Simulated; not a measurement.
# Calculations on Cu3Sn

Part 1: Vibrations

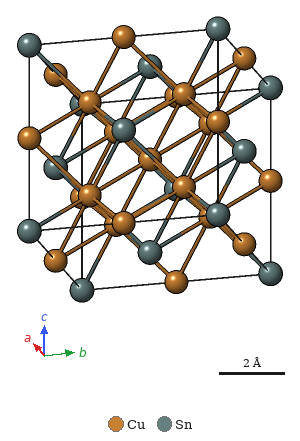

Phonons of a crystal of Cu₃Sn relaxed at 7 GPa, space group Fm-3m (No. 225), at the zone centre. Style: ball-and-stick. Shown: the conventional cell (4 times the calculation's cell), from a free direction. Lengths and directions refer to the drawn axes.

All numbers below come from DFT PBE, scalar-relativistic, plane waves, PAW.

Input file:
```yaml
crystal:
  lattice:
    - [0.0, 3.0269925454, 3.0269925454]
    - [3.0269925454, 0.0, 3.0269925454]
    - [3.0269925454, 3.0269925454, 0.0]
  atoms:
    - { symbol: Cu, position: [0.5, 0.5, 0.5] }
    - { symbol: Cu, position: [0.75, 0.75, 0.75] }
    - { symbol: Cu, position: [0.25, 0.25, 0.25] }
    - { symbol: Sn, position: [0.0, 0.0, 0.0] }
basis:
  ecutwfc: 420
kpoints:
  mp_grid: { grid: [12, 12, 12] }
hamiltonian:
  xc: pbe
scf:
  occupations: { method: fermi_dirac, width: 0.15 }
output:
  eigenvalues: true
phonons:
  method: dfpt
  eigenvectors: true
```

Run as
```bash
dft run input.yaml --threads 1 --pin off --max-ram 3072MiB --backend cpu --events-out ev --progress --plain --runs-dir out
```

The frequencies depend somewhat on the k-mesh and the smearing.

### Which optical modes does it have, at what frequencies, and is it stable there?

The calculation's cell holds 4 atoms, so there are 9 optical modes, in 3 levels. The optical modes span 2T₁u + T₂g. No level is unstable.

```tsv
level	symmetry	frequency (cm⁻¹)	activity
1	T₁u	135	infrared-active
2	T₂g	142	Raman-active
3	T₁u	196	infrared-active
```

In this calculation the crystal has no gap, so free carriers would screen its infrared response.

The displacement patterns (one member of each degenerate set):

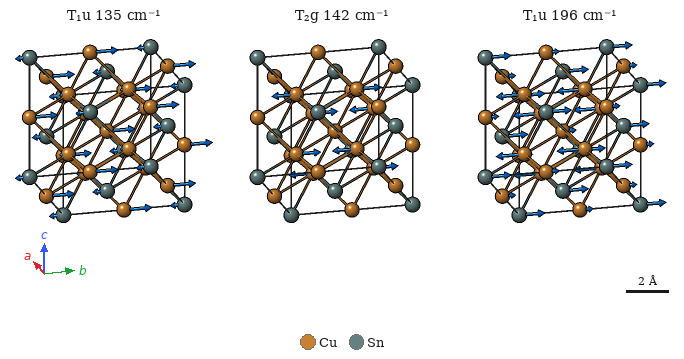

Part 2: One mode

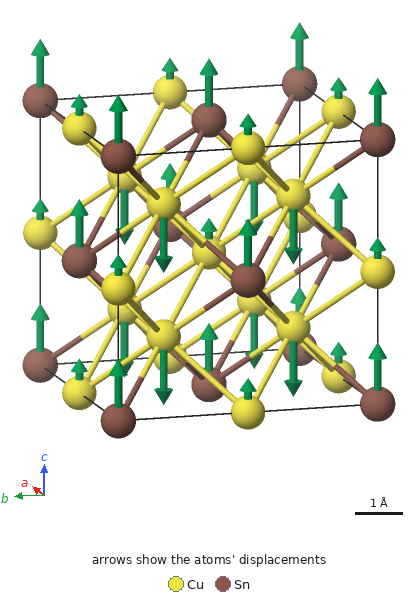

One vibrational mode of solid Cu3Sn relaxed at 11 GPa at the zone centre. The green arrows are the displacements of the atoms (eigenvector over the root of the mass), of arbitrary overall length and sign. A ball-and-stick model of the conventional cell (4 times the calculation's cell), seen from a free direction. Lengths and directions refer to the drawn axes.

Theory: DFT LDA, scalar-relativistic, plane waves, PAW. (plane-wave cutoff 420 eV; k-point mesh 12 × 12 × 12; occupations fermi dirac; smearing width 0.15 eV; target pressure 11 GPa; no spin polarisation)

The frequencies depend somewhat on the k-mesh and the smearing.

> What mode is this, and where does it lie in the spectrum?

This is the T₁u mode (triply degenerate; one member of the set is drawn) at 27.7 meV, the highest optical level, infrared-active by symmetry. The Cu (8c) sublattice moves against the Sn and Cu (4b) sublattices, along c; the kinetic energy is shared as Cu 60 %, Sn 40 %. In this calculation the crystal has no gap, so free carriers would screen its infrared response.

Part 3: One mode

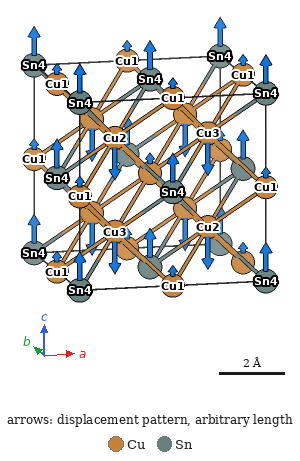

One vibrational mode of solid Cu3Sn relaxed at 5 GPa at the zone centre. Displacements are drawn as blue arrows; their common scale and sign are arbitrary. A ball-and-stick model of the conventional cell (4 times the calculation's cell), seen slightly off an axis. Lengths and directions refer to the drawn axes.

Computed with DFT LDA, scalar-relativistic, plane waves, PAW.

Input file:
```yaml
crystal:
  lattice:
    - [0.0, 2.9595778643, 2.9595778643]
    - [2.9595778643, 0.0, 2.9595778643]
    - [2.9595778643, 2.9595778643, 0.0]
  atoms:
    - { symbol: Cu, position: [0.5, 0.5, 0.5] }
    - { symbol: Cu, position: [0.75, 0.75, 0.75] }
    - { symbol: Cu, position: [0.25, 0.25, 0.25] }
    - { symbol: Sn, position: [0.0, 0.0, 0.0] }
basis:
  ecutwfc: 420
kpoints:
  mp_grid: { grid: [12, 12, 12] }
hamiltonian:
  xc: lda
scf:
  occupations: { method: fermi_dirac, width: 0.15 }
output:
  eigenvalues: true
phonons:
  method: dfpt
  eigenvectors: true
```

Launched with:
```bash
dft run input.yaml --threads 1 --pin off --max-ram 3072MiB --backend cpu --events-out ev --progress --plain --runs-dir out
```

The frequencies depend somewhat on the k-mesh and the smearing.

Describe the mode and give its frequency.

Answer. This is the T₁u mode (triply degenerate; one member of the set is drawn) at 6.26 THz, the highest optical level, infrared-active by symmetry. The Cu (8c) sublattice moves against the Sn and Cu (4b) sublattices, along c; the kinetic energy is shared as Cu 59 %, Sn 41 %. In this calculation the crystal has no gap, so free carriers would screen its infrared response.

Part 4: Softest mode

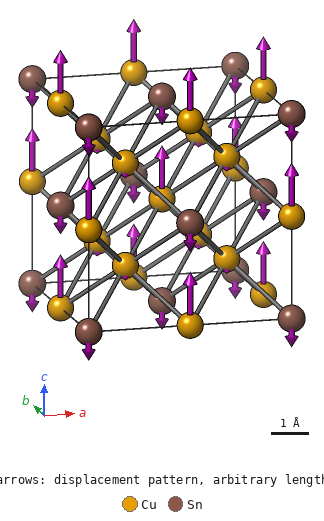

The lowest optical mode of solid Cu3Sn relaxed at 22 GPa, space group Fm-3m (No. 225), at the zone centre. The purple arrows give the relative displacements of the atoms. A ball-and-stick model of the conventional cell (4 times the calculation's cell), seen slightly off an axis. Lengths and directions refer to the drawn axes.

These are results of DFT LDA, scalar-relativistic, plane waves, PAW, not measurements. (plane-wave cutoff 420 eV; k-point mesh 12 × 12 × 12; occupations fermi dirac; smearing width 0.15 eV; target pressure 22 GPa; no spin polarisation)

The frequencies depend somewhat on the k-mesh and the smearing.

Question: Is this crystal at a minimum with respect to the drawn distortion?

Answer: Yes: this softest mode has a real frequency, and so have all others here. That speaks for this wave vector alone: the rest of the zone isn't judged here. This is the T₁u mode (triply degenerate; one member of the set is drawn) at 178 cm⁻¹, the lowest optical level, infrared-active by symmetry. The Cu (4b) sublattice moves against the Sn and Cu (8c) sublattices, along c; the kinetic energy is shared as Cu 76 %, Sn 24 %. In this calculation the crystal has no gap, so free carriers would screen its infrared response.

Part 5: Softest mode

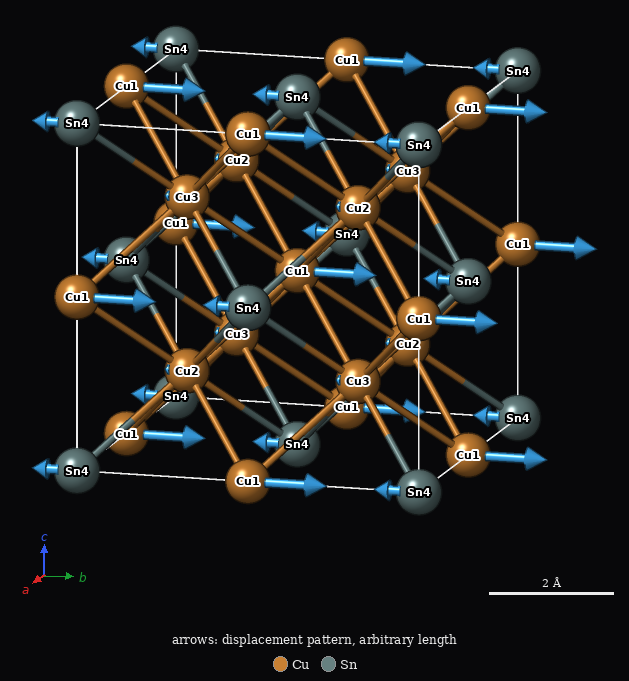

The lowest optical mode of a crystal of Cu$_{3}$Sn relaxed at 35 GPa, space group Fm-3m (No. 225), at the zone centre. The blue arrows are the displacements of the atoms (eigenvector over the root of the mass), of arbitrary overall length and sign. The picture is a ball-and-stick view of the conventional cell (4 times the calculation's cell), seen slightly off an axis. Lengths and directions refer to the drawn axes.

These are results of an electronic-structure code, DFT PBE, scalar-relativistic, plane waves, PAW, not measurements. Set-up: plane-wave cutoff 420 eV; k-point mesh 12 × 12 × 12; occupations fermi dirac; smearing width 0.15 eV; target pressure 35 GPa; no spin polarisation.

The frequencies depend somewhat on the k-mesh and the smearing.

Q: Is this crystal at a minimum with respect to the drawn distortion?

A: Yes: this softest mode has a real frequency, and so have all others here. That speaks for this wave vector alone: the rest of the zone isn't judged here. This is the T₁u mode (triply degenerate; one member of the set is drawn) at 191 cm⁻¹, the lowest optical level, infrared-active by symmetry. The Cu (4b) sublattice moves against the Sn and Cu (8c) sublattices, along b; the kinetic energy is shared as Cu 73 %, Sn 27 %. In this calculation the crystal has no gap, so free carriers would screen its infrared response.

Wall-clock times: PBE phonon run (2 runs), 2.9 to 3.1 min each; LDA phonon run (3 runs), 3 to 3.3 min each. They ran on one thread of Arm Neoverse V1. Each time covers all that its run computed. The hosts were shared, and the program was a development build.
